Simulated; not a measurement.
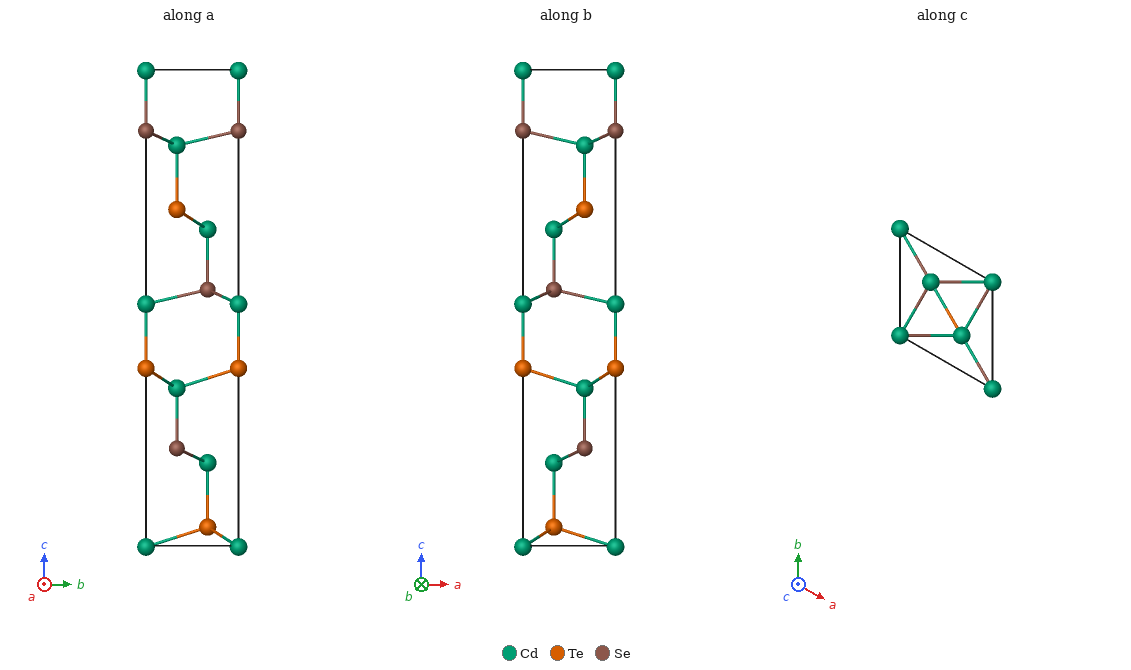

We look at a ball-and-stick model of the crystal along the a axis, along the b axis and along the c axis. The wireframe shows the conventional unit cell.

Bonding distances used: Cd–Se up to 3.43 Å, Cd–Te up to 3.59 Å (cut-off distances).

The composition is Cd2TeSe.

What are the neighbours of Te?

Four Cd in a tetrahedral arrangement.

Describe the coordination of Se.

Four Cd in a distorted tetrahedral arrangement.

What kind of network do the bonds form?

The bonds build a three-dimensional framework.

The structure comes from a structure listed in the Materials Project. The cell was then strained or its atoms displaced on purpose. It was run through an electronic-structure code as a DFT input.

Cost: the PBE single point behind this (4 atoms in its input) took 1.9 s on 4 threads of AMD EPYC 9R45 (Zen 5), with a peak memory of 0.58 GiB. The host was shared, so the time is rough. The program was a development build.
